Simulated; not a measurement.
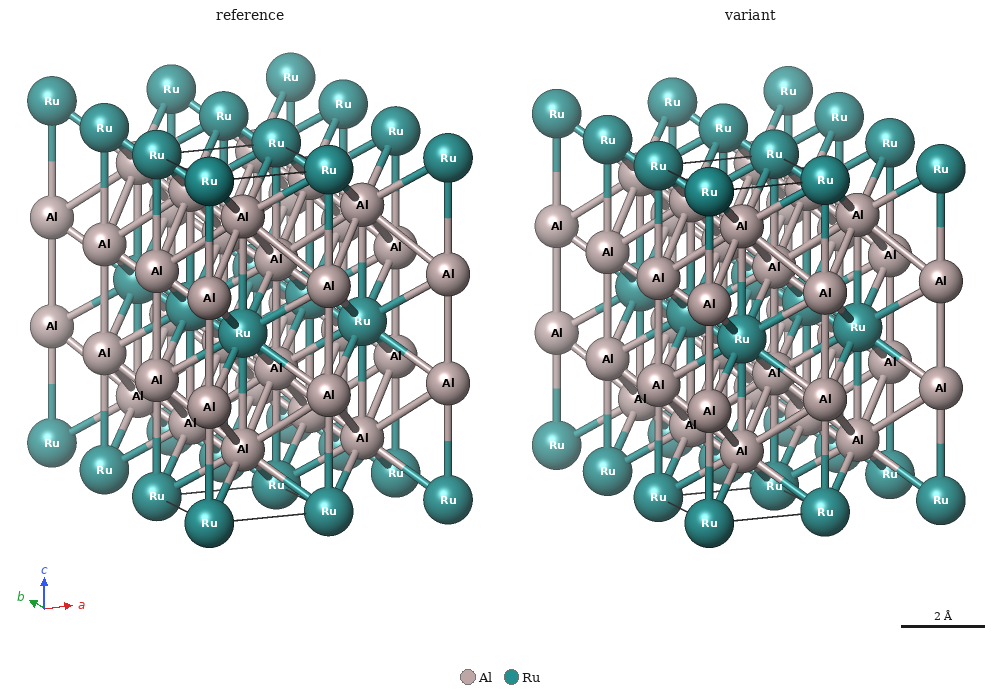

Left: solid Al$_{2}$Ru (set up in I4/mmm). Right: the same structure after one change, at the same scale. The picture is a ball-and-stick view of the cell of the calculation, repeated 2 × 3 × 1 with one cell outlined, seen slightly off an axis.

Method: DFT PBE, scalar-relativistic, plane waves, PAW. (plane-wave cutoff 420 eV; k-point mesh 12 × 12 × 4; occupations gaussian; smearing width 0.1 eV; no spin polarisation)

**What was changed?**

Equal strain along all axes, −3.0 %, is applied. The cell is then held and the atoms relaxed.

**And its effect?**

The volume changes by −8.7 %, with a = b 3.150 → 3.055 Å (−3.0 %), c 8.474 → 8.220 Å (−3.0 %). The largest moves relative to the cell, 0.013 Å, are those of Al atoms. Ru stays in place. Among the bonded contacts that change: Al–Ru 2.887 → 2.787 Å, Al–Al 2.705 → 2.610 to 2.646 Å, Al–Ru 2.605 → 2.533 Å. The space group stays I4/mmm (No. 139). Energy change: +65.9 meV per atom. Pressure: 0.0 GPa before, 18.7 GPa after. The principal stresses (compression positive) are 18.5 GPa along c and 18.9 GPa across it. Both are metals.

Wall time of the runs with 6 atoms in the input, where recorded: PBE single point, 4.2 s on one thread of Intel Xeon 6975P-C (Granite Rapids); PBE relaxation, 28 s on one thread (processor not recorded). This isn't a like-for-like benchmark. Some hosts were shared, so the times are rough. The program was a development build.
